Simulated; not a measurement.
## BAs: geometry relaxation

System: BAs (2 atoms in the cell).
Method: DFT PBE, scalar-relativistic, plane waves, PAW, no spin polarisation.

The structure derives from an entry of the Crystallography Open Database. It belongs to a series of runs on one base structure; here: cell and atoms relaxed tightly for response. Figures and captions count atoms from 1; the log counts them from 0 in places.

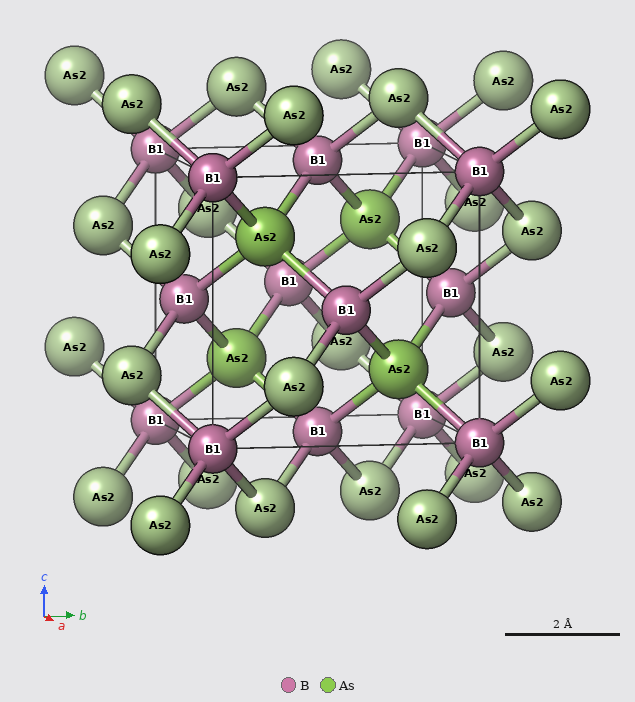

Fig. 1: The starting structure (ball-and-stick view of the cell 4 times as large as that of the calculation, set on its symmetry axes, seen slightly off an axis; neighbours outside the cell are drawn fainter; atoms are numbered from 1 in the order of the input). Near neighbours in the crystal (not all of them lie inside the picture): B has 4 As at 2.08 Å; As has 4 B at 2.08 Å.

## Input file
```yaml
crystal:
  lattice:
    - [0.0, 2.4044111605, 2.4044111605]
    - [2.4044111605, 0.0, 2.4044111605]
    - [2.4044111605, 2.4044111605, 0.0]
  atoms:
    - { symbol: B, position: [0.0, 0.0, 0.0] }
    - { symbol: As, position: [0.75, 0.75, 0.75] }
basis:
  ecutwfc: 420
kpoints:
  mp_grid: { grid: [10, 10, 10] }
hamiltonian:
  xc: pbe
scf:
  occupations: { method: fixed }
output:
  forces: true
  stress: true
  eigenvalues: true
  write_density: true
  write_potential: true
  elf: true
  volumetric_format: npy
relax:
  adjacent_minimum: "off"
  f_tol: 0.001
  max_steps: 60
  cell: { stress_tol: 0.01 }
```

Launch command:
```bash
dft run input.yaml --threads 1 --pin off --max-ram 3072MiB --backend cpu --events-out ev --progress --plain --runs-dir out
```

## The program's output
```
Engine: dft, x86_64-unknown-linux-gnu
Pseudopotentials: kind: paw
Pseudopotential: B, paw, valence charge 3, recommended cutoff 420 eV (normal), B.paw
Pseudopotential: As, paw, valence charge 15, recommended cutoff 420 eV (normal), As.paw
Functional definition: PBE
  parameter kappa = 0.804
  parameter beta = 0.06672455060314922
  exchange = pbe_x(kappa = kappa, mu = beta*pi^2/3)
  correlation = pbe_c(beta = beta)
Crystal: 2 atoms, lattice volume = 27.801 Å³
Basis set: ecut = 420 eV, 537 PW (Γ), exchange–correlation on 48×48×48 points (8 copies of the dense FFT grid, shifted against one another)
Bands: 13, of which v1, the nominal top of the filled ones, is band 9 counted from 1 (8 counted from 0)
Symmetry: 24 space group operations
Space group: F-43m (ITA 216), of the structure as read, at distance tolerance 3.0e-5 Å
k-points: 47 of 1000 (time reversal used)
Non-local potential: B, projectors of the file, l = 0: 2, l = 1: 2, l = 2: 1
Non-local potential: As, projectors of the file, l = 0: 2, l = 1: 2, l = 2: 3, l = 3: 1
PAW form: soft (Blöchl's): semilocal exchange-correlation on the pseudo side does not see the compensation charge
PAW one-centre angular grid: B, 110 points (default); XC on 64 Gauss nodes
PAW one-centre angular grid: As, 590 points (default); XC on 64 Gauss nodes
Initial density: superposition of atomic densities (neutral atoms: chi_scale 0, normalization atom), corrected by the library's trained network
Initial wavefunctions: pseudopotential atomic-orbital guess
Functional: x = pbe(κ = 0.804, μ = 0.2195149727645171), c = pbe(β = 0.06672455060314922)
SCF iter   1: F=—  HF=-5012.104965 eV  |F-HF|=—  |Δ(HF+E_count)|=         —  Δρ=7.31e-4  dr2=7.26e-5  ethr=1.77e-3  ⟨swp⟩=4.4  Hψ=3058  notcnv=0  defer=61
preconditioner: auto → none  [insulator: Δε(μ)=1.205 eV  Ē_g=12.256 eV  n_scr=8 (ndim 8)  ℏωp=19.9 eV  f_vac=0.001  ε∞_Penn≈3.6]
SCF iter   2: F=—  HF=-5012.104952 eV  |F-HF|=—  |Δ(HF+E_count)|=   1.32e-5  Δρ=4.14e-4  dr2=2.85e-5  ethr=4.03e-7  ⟨swp⟩=2.7  Hψ=1494  notcnv=0  defer=88
SCF iter   3: F=—  HF=-5012.104972 eV  |F-HF|=—  |Δ(HF+E_count)|=   2.02e-5  Δρ=2.34e-4  dr2=4.02e-6  ethr=1.58e-7  ⟨swp⟩=2.9  Hψ=1046  notcnv=0  defer=89
SCF iter   4: F=—  HF=-5012.104996 eV  |F-HF|=—  |Δ(HF+E_count)|=   2.44e-5  Δρ=5.15e-5  dr2=1.10e-6  ethr=2.23e-8  ⟨swp⟩=2.0  Hψ=1034  notcnv=0  defer=91
iter 5 did not close the SCF: its close was put off for the readings that it lacked (scf_convergence_deferred on its scf_iter line)
SCF iter   5: F=-5012.104996 eV  HF=-5012.104996 eV  |F-HF|=2.81e-8  |Δ(HF+E_count)|=   4.74e-7  Δρ=9.74e-6  dr2=3.75e-8  ethr=6.14e-9  ⟨swp⟩=2.0  Hψ=1025  notcnv=0  defer=90
SCF iter   6: F=-5012.104996 eV  HF=-5012.104996 eV  |F-HF|=9.14e-9  |Δ(HF+E_count)|=   4.14e-9  Δρ=4.20e-6  dr2=6.34e-9  ethr=2.08e-10  ⟨swp⟩=8.4  Hψ=3870  notcnv=0
SCF 1 converged in 6 iterations: F = -5012.104996 eV  dr2 = 6.34e-9
  greatest PAW one-centre occupation: 0.999 electrons in one spin orbital (limit 2), on the As atom at site 1 (counted from 0), in its partial waves of l = 2
relax step   1: F+E_penalty+E_count = -5012.10499585 eV  Δ(F+E_penalty+E_count) = +0.000e0 eV  max|allowed force component| = 2.403e-16 eV/Å  Δτ_max = 0.0000 Å  P = +0.039 GPa  Ω = 27.801 Å³  (6 SCF iters, dr2 threshold 1.00e-7 eV, accepted)
Crystal: 2 atoms, lattice volume = 27.807 Å³
Initial density: handed on by an earlier stage of this run
Initial wavefunctions: those handed on with the density
iter 1 solved again at ethr=2.73e-9 eV; its pass at ethr=3.10e-3 eV (dr2=4.92e-7 eV) is discarded
SCF iter   1: F=—  HF=-5012.104991 eV  |F-HF|=—  |Δ(HF+E_count)|=         —  Δρ=3.44e-5  dr2=4.90e-7  ethr=2.73e-9  ⟨swp⟩=1.0  Hψ=3094  notcnv=0
preconditioner: auto → none  [insulator: Δε(μ)=1.204 eV  Ē_g=12.253 eV  n_scr=8 (ndim 8)  ℏωp=19.9 eV  f_vac=0.001  ε∞_Penn≈3.6]
SCF iter   2: F=—  HF=-5012.104993 eV  |F-HF|=—  |Δ(HF+E_count)|=   2.47e-6  Δρ=8.79e-6  dr2=2.56e-8  ethr=2.72e-9  ⟨swp⟩=2.0  Hψ=755  notcnv=0
SCF iter   3: F=-5012.104993 eV  HF=-5012.104993 eV  |F-HF|=2.02e-10  |Δ(HF+E_count)|=   5.67e-9  Δρ=3.34e-6  dr2=3.26e-9  ethr=2.07e-11  ⟨swp⟩=7.4  Hψ=3514  notcnv=0
SCF 2 converged in 3 iterations: F = -5012.104993 eV  dr2 = 3.26e-9
relax step   2: F+E_penalty+E_count = -5012.10499313 eV  Δ(F+E_penalty+E_count) = +2.720e-6 eV  max|allowed force component| = 3.094e-17 eV/Å  Δτ_max = 0.0000 Å  P = +0.010 GPa  Ω = 27.807 Å³  energy of the carried Pulay correction = -3.626e-6 eV  (3 SCF iters, dr2 threshold 3.73e-9 eV, accepted)
Initial wavefunctions: pseudopotential atomic-orbital guess (no wavefunctions were taken with the density)
iter 1 solved again at ethr=4.94e-8 eV; its pass at ethr=3.10e-3 eV (dr2=8.89e-6 eV) is discarded
SCF iter   1: F=—  HF=-5012.104991 eV  |F-HF|=—  |Δ(HF+E_count)|=         —  Δρ=3.39e-6  dr2=3.34e-9  ethr=4.94e-8  ⟨swp⟩=2.3  Hψ=4551  notcnv=0  defer=85
SCF iter   2: F=—  HF=-5012.104993 eV  |F-HF|=—  |Δ(HF+E_count)|=   2.45e-6  Δρ=1.56e-6  dr2=6.51e-10  ethr=1.85e-11  ⟨swp⟩=2.4  Hψ=912  notcnv=0  defer=17
SCF iter   3: F=—  HF=-5012.104993 eV  |F-HF|=—  |Δ(HF+E_count)|=  2.75e-10  Δρ=4.85e-7  dr2=8.72e-11  ethr=3.62e-12  ⟨swp⟩=2.0  Hψ=799  notcnv=0  defer=17
SCF iter   4: F=—  HF=-5012.104993 eV  |F-HF|=—  |Δ(HF+E_count)|=  2.00e-11  Δρ=1.18e-7  dr2=2.04e-12  ethr=4.85e-13 (applied; sched 1.00e-12)  ⟨swp⟩=2.9  Hψ=1021  notcnv=0  defer=17
SCF iter   5: F=-5012.104993 eV  HF=-5012.104993 eV  |F-HF|=0.00e0  |Δ(HF+E_count)|=  3.64e-12  Δρ=1.43e-8  dr2=2.89e-14  ethr=1.00e-12  ⟨swp⟩=6.7  Hψ=2701  notcnv=0
SCF 3 converged in 5 iterations: F = -5012.104993 eV  dr2 = 2.89e-14
relax step   3: F+E_penalty+E_count = -5012.10499313 eV  Δ(F+E_penalty+E_count) = -3.311e-10 eV  max|allowed force component| = 6.129e-17 eV/Å  Δτ_max = 0.0000 Å  P = +0.010 GPa  Ω = 27.807 Å³  stress off target by 1.01e-2 GPa  SCF on the basis re-selected at this cell (its energy is not comparable with the rows above)  (5 SCF iters)
basis re-selected at this cell: Δ(F+E_penalty+E_count) = -3.311e-10 eV, ΔP = +0.000 GPa vs the last step (what re-selecting the basis moved, of the pressure what is left beyond the Pulay correction that the steps carried, after the strain that the cell walked since its last selection, with what the two solves' SCF thresholds leave and, on support functions, any second-order correction that the steps lacked; it is no measure of the basis error at this ecutwfc). This SCF's stress stands 1.01e-2 GPa from its target on what of the cell is left free (relax.cell.stress_tol is 1.00e-2 GPa) and its largest allowed force component is 6.13e-17 eV/Å (relax.f_tol is 1.00e-3 eV/Å): not within both, so this SCF does not close the relaxation
Crystal: 2 atoms, lattice volume = 27.809 Å³
iter 1 solved again at ethr=2.83e-10 eV; its pass at ethr=3.10e-3 eV (dr2=5.10e-8 eV) is discarded
SCF iter   1: F=—  HF=-5012.104989 eV  |F-HF|=—  |Δ(HF+E_count)|=         —  Δρ=1.11e-5  dr2=5.06e-8  ethr=2.83e-10  ⟨swp⟩=1.0  Hψ=3094  notcnv=0
SCF iter   2: F=—  HF=-5012.104992 eV  |F-HF|=—  |Δ(HF+E_count)|=   2.60e-6  Δρ=2.65e-6  dr2=2.47e-9  ethr=2.81e-10  ⟨swp⟩=2.0  Hψ=752  notcnv=0
SCF iter   3: F=—  HF=-5012.104992 eV  |F-HF|=—  |Δ(HF+E_count)|=  4.71e-10  Δρ=1.01e-6  dr2=3.27e-10  ethr=1.42e-12  ⟨swp⟩=6.0  Hψ=2666  notcnv=0
SCF iter   4: F=-5012.104992 eV  HF=-5012.104992 eV  |F-HF|=4.55e-12  |Δ(HF+E_count)|=  4.82e-11  Δρ=3.69e-7  dr2=4.82e-11  ethr=1.42e-12  ⟨swp⟩=5.2  Hψ=2428  notcnv=0
SCF 4 converged in 4 iterations: F = -5012.104992 eV  dr2 = 4.82e-11
relax step   4: F+E_penalty+E_count = -5012.10499191 eV  Δ(F+E_penalty+E_count) = +1.213e-6 eV  max|allowed force component| = 6.187e-17 eV/Å  Δτ_max = 0.0000 Å  P = +0.000 GPa  Ω = 27.809 Å³  energy of the carried Pulay correction = -1.281e-6 eV  (4 SCF iters, dr2 threshold 2.56e-10 eV, accepted)
iter 1 solved again at ethr=4.90e-8 eV; its pass at ethr=3.10e-3 eV (dr2=8.81e-6 eV) is discarded
SCF iter   1: F=—  HF=-5012.104989 eV  |F-HF|=—  |Δ(HF+E_count)|=         —  Δρ=4.32e-7  dr2=5.75e-11  ethr=4.90e-8  ⟨swp⟩=2.3  Hψ=4554  notcnv=0  defer=85
eigensolver tolerance schedule: the retry pair's looser diagonalisation over-reported the residual by 153373.40 of it (diagonalisation noise at an unbounded share of the residual, at the tolerance the schedule requests for it); recorded, not acted on — ethr = c·dr2/N_el stays at c = 1.0e-1
SCF iter   2: F=—  HF=-5012.104992 eV  |F-HF|=—  |Δ(HF+E_count)|=   3.03e-6  Δρ=1.55e-7  dr2=7.09e-12  ethr=3.19e-13 (applied; sched 1.00e-12)  ⟨swp⟩=2.9  Hψ=1180  notcnv=0  defer=17
SCF iter   3: F=-5012.104992 eV  HF=-5012.104992 eV  |F-HF|=9.09e-13  |Δ(HF+E_count)|=  5.46e-12  Δρ=4.63e-8  dr2=5.10e-13  ethr=1.00e-12  ⟨swp⟩=5.0  Hψ=3182  notcnv=0
SCF 5 converged in 3 iterations: F = -5012.104992 eV  dr2 = 5.10e-13
relax step   5: F+E_penalty+E_count = -5012.10499191 eV  Δ(F+E_penalty+E_count) = -1.182e-11 eV  max|allowed force component| = 6.814e-17 eV/Å  Δτ_max = 0.0000 Å  P = +0.000 GPa  Ω = 27.809 Å³  stress off target by 1.61e-4 GPa  SCF on the basis re-selected at this cell (its energy is not comparable with the rows above)  (3 SCF iters)
```

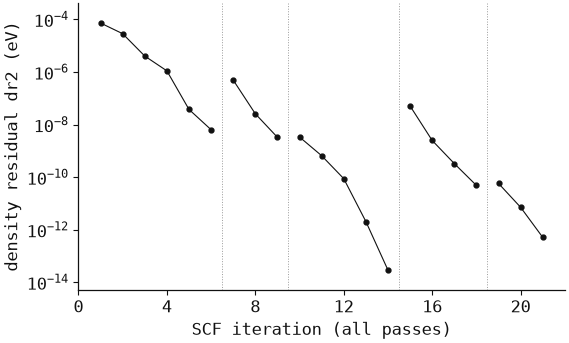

Fig. 2: Convergence of the self-consistent field: density residual dr2 against the SCF iteration. The dotted lines part the SCF passes of the relaxation: geometry steps, rejected trials and re-solves on a re-selected basis. The 5 passes take 3 to 6 iterations each, 21 in all.

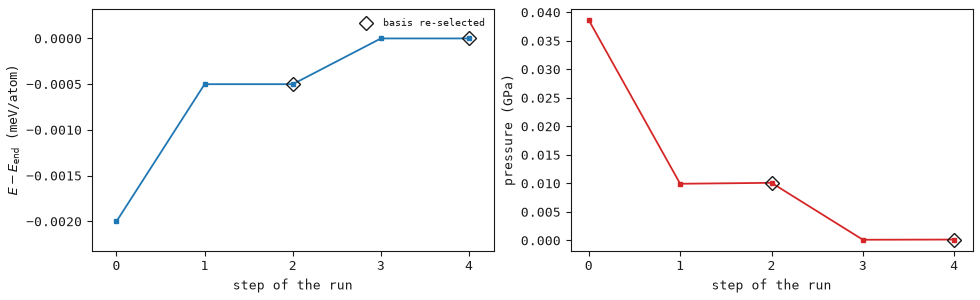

Fig. 3: Progress of the relaxation, step by step (the first geometry is step 0 here and step 1 in the log). The atoms keep their places (all moves are under 0.005 Å). The lattice vectors keep their values. The space group stays F-43m (No. 216). After 2 geometry steps the energy has risen by next to nothing (0.0 meV per atom). All forces vanish by symmetry, so only the cell relaxes. Pressure: 0.04 GPa at the start and 0.00 GPa at the end. 1 further SCF at an unchanged geometry re-selected the plane-wave basis for the new cell. The energy change given includes the shifts at the re-selections in mid-walk, which come without any move. A last SCF at the same geometry on a re-selected plane-wave basis shifts the energy by next to nothing (0.0 meV per atom).

```
basis re-selected at this cell: Δ(F+E_penalty+E_count) = -1.182e-11 eV, ΔP = +0.000 GPa vs the last step (what re-selecting the basis moved, of the pressure what is left beyond the Pulay correction that the steps carried, after the strain that the cell walked since its last selection, with what the two solves' SCF thresholds leave and, on support functions, any second-order correction that the steps lacked; it is no measure of the basis error at this ecutwfc). This SCF's stress stands 1.61e-4 GPa from its target on what of the cell is left free (relax.cell.stress_tol is 1.00e-2 GPa) and its largest allowed force component is 6.81e-17 eV/Å (relax.f_tol is 1.00e-3 eV/Å): within both
SCF converged after 3 iterations
Free energy (F): -5012.104992 eV
Harris-Foulkes:  -5012.104992 eV  (|F-HF|=9.09e-13)
Internal energy: -5012.104992 eV  (E = F + TS)
E sigma→0 (E₀):  -5012.104992 eV
Fermi energy:    10.805873 eV
--- Per-component energies (eV) ---
  E_band       = -215.115122
  E_kinetic    = 151.197895
  E_local      = -1711.614338  (includes V_loc(G=0)·N_el)
  E_nonlocal   = -657.827605
  E_hartree    = 946.715106
  E_xc         = -111.108091
  E_vxc        = -117.236148  (∫ρ·V_xc dr)
  E_paw        = -1915.279478  (= ΣΔE_a)
  E_vpaw       = 226.934856  (= ΣTr[D̂ρ^β])
  E_aug_tail   = 0.000006  (compensation charges beyond the density's cutoff)
  E_ewald      = -1714.188487
  E_smearing   = -0.000000  (= −TS)
  E_closure    = 0.000000  (closes the sum)
  Σ components = -5012.104992   (vs F -5012.104992, Δ=0.00e0)
--- Forces (eV/Å), atoms counted from 1 ---
  atom   1  B     -0.00000000    -0.00000000     0.00000000
  atom   2  As     0.00000000     0.00000000     0.00000000
  max |Σ_I F_I| component: 1.23e-16 eV/Å
--- Stress (GPa, compression-positive) ---
        0.000161      -0.000000      -0.000000
       -0.000000       0.000161       0.000000
       -0.000000       0.000000       0.000161
  P = ⅓ Tr σ = 0.0002 GPa (0.002 kbar)
--- Band table (eV; the first three rows and the last of 47) ---
  k-point 0: bands = ["-24.9786", "-24.9786", "-24.9786", "-24.9580", "-24.9580", "-4.4148", "10.8059", "10.8059", "10.8059", "14.0618", "14.0618", "14.0618", "15.2243"]
  k-point 1: bands = ["-24.9783", "-24.9779", "-24.9779", "-24.9579", "-24.9579", "-4.2536", "9.4226", "10.5118", "10.5118", "14.1613", "14.4506", "14.4506", "16.1499"]
  k-point 2: bands = ["-24.9776", "-24.9762", "-24.9762", "-24.9577", "-24.9577", "-3.7785", "7.0923", "9.9493", "9.9493", "13.9136", "15.1582", "15.1582", "17.8232"]
  k-point 46: bands = ["-24.9772", "-24.9703", "-24.9642", "-24.9608", "-24.9548", "-0.2033", "2.7907", "5.5719", "5.8230", "15.3284", "15.6135", "18.5174", "18.6538"]
--- Relaxed structure (3 steps of the walk, 3 accepted, 2 SCFs on fresh bases) ---
  F+E_penalty+E_count = -5012.10499191 eV   max|allowed force component| = 6.814e-17 eV/Å   (the final SCF, on the basis selected at the relaxed cell)
  cell:  # Å, volume = 27.8088 Å³
    - [-2.038148813158236e-34, 2.4046443035820344, 2.4046443035820344]
    - [2.4046443035820344, 4.3764468851292275e-33, 2.4046443035820344]
    - [2.4046443035820344, 2.4046443035820344, 4.833438064329551e-33]
  atoms:
    - { symbol: B, position: [6.80848799748844e-34, -8.1434856440548e-34, -6.074239291876942e-34] }
    - { symbol: As, position: [0.7499999999999999, 0.7499999999999999, 0.7499999999999999] }
```

## Trajectory as extended XYZ (Å, eV, eV/Å), 5 frames, from step=1 to step=5
```
2
Lattice="0.0000 2.4044 2.4044 2.4044 0.0000 2.4044 2.4044 2.4044 0.0000" Properties=species:S:1:pos:R:3:forces:R:3 step=1 energy=-5012.10500 pressure_GPa=0.04
B     0.0000    0.0000    0.0000    0.0000   0.0000   0.0000
As    3.6066    3.6066    3.6066    0.0000   0.0000   0.0000
2
Lattice="0.0000 2.4046 2.4046 2.4046 0.0000 2.4046 2.4046 2.4046 0.0000" Properties=species:S:1:pos:R:3:forces:R:3 step=2 energy=-5012.10499 pressure_GPa=0.01
B     0.0000    0.0000    0.0000    0.0000   0.0000   0.0000
As    3.6069    3.6069    3.6069    0.0000   0.0000   0.0000
2
Lattice="0.0000 2.4046 2.4046 2.4046 0.0000 2.4046 2.4046 2.4046 0.0000" Properties=species:S:1:pos:R:3:forces:R:3 step=3 energy=-5012.10499 pressure_GPa=0.01
B     0.0000    0.0000    0.0000    0.0000   0.0000   0.0000
As    3.6069    3.6069    3.6069    0.0000   0.0000   0.0000
2
Lattice="0.0000 2.4046 2.4046 2.4046 0.0000 2.4046 2.4046 2.4046 0.0000" Properties=species:S:1:pos:R:3:forces:R:3 step=4 energy=-5012.10499 pressure_GPa=0.00
B     0.0000    0.0000    0.0000    0.0000   0.0000   0.0000
As    3.6070    3.6070    3.6070    0.0000   0.0000   0.0000
2
Lattice="0.0000 2.4046 2.4046 2.4046 0.0000 2.4046 2.4046 2.4046 0.0000" Properties=species:S:1:pos:R:3:forces:R:3 step=5 energy=-5012.10499 pressure_GPa=0.00
B     0.0000    0.0000    0.0000    0.0000   0.0000   0.0000
As    3.6070    3.6070    3.6070    0.0000   0.0000   0.0000
```

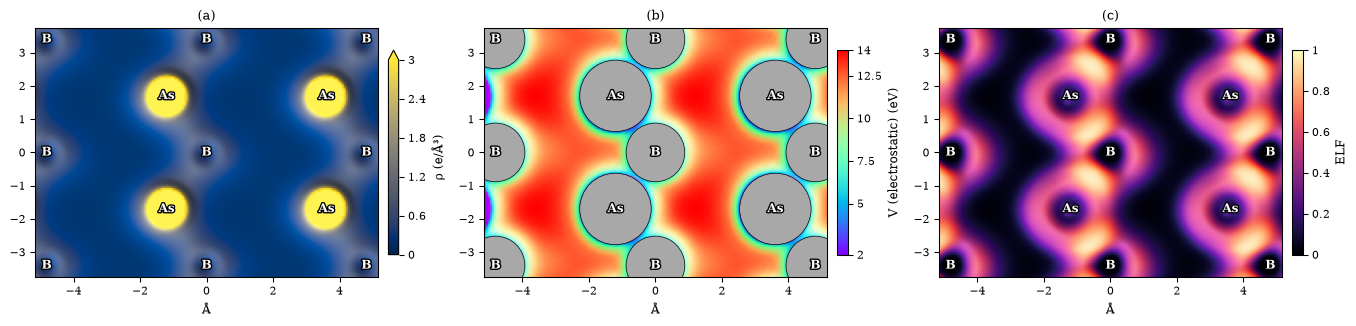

Fig. 4: (a) valence electron density; (b) electrostatic potential (local pseudopotential plus Hartree) felt by an electron; (c) ELF on the (110) plane of the conventional cell. Grey discs, where drawn, cover atomic cores. The section cuts through B and As sites. B–As (2.08 Å): ρ is about 0.77 e/Å³ halfway; the ELF peaks at about 0.90 between the atoms (localised, shared-pair bonding). Away from the nuclei the density in this plane falls to 0.03 e/Å³ at its lowest. Outside the cores the potential energy rises away from the atoms and is highest about 2.1 Å from the nearest atoms; outside the discs it spans about 11 eV, and its zero is arbitrary. In a PAW calculation such maps are meaningful between the atoms, not at the nuclei.

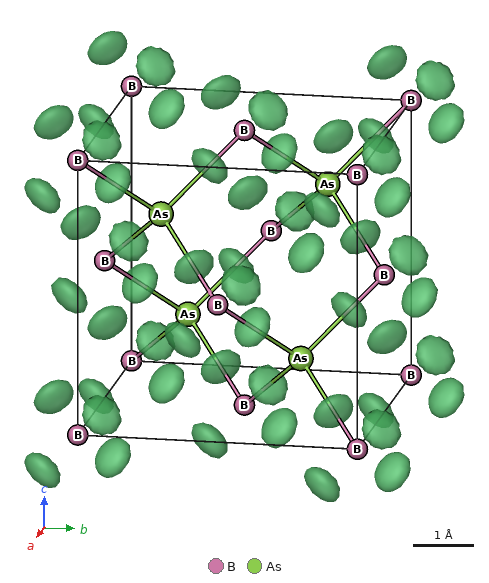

Fig. 5: Isosurface of the ELF at 0.85 (green), seen slightly off an axis. Core shells and regions of very low density are left out. Sticks mark near contacts. The outline is the cell set on symmetry axes. The ELF exceeds this value in 16 regions between bonded As–B atoms (shared pairs), counted in one cell of 8 atoms.

## Summary

| quantity | value |
| --- | --- |
| outcome | converged |
| space group (tolerance 0.01 Å) | F-43m (216) |
| electrons treated | 18 |
| free energy | −5012.1050 eV |
| Fermi energy | 10.806 eV |
| gap on the k-point mesh | 1.20 eV |
| pressure | 0.00 GPa |
| final volume | 27.81 Å³ |
| largest force (length of the vector) at the end | under 0.001 eV/Å |
| final cell | a = 3.401 Å, b = 3.401 Å, c = 3.401 Å, α = 60.00°, β = 60.00°, γ = 60.00° |
| hardware | 1 thread of AMD EPYC (Zen 3), 32 GiB of memory available, shared host |
| wall time | 10 s |
| peak memory | 0.36 GiB |
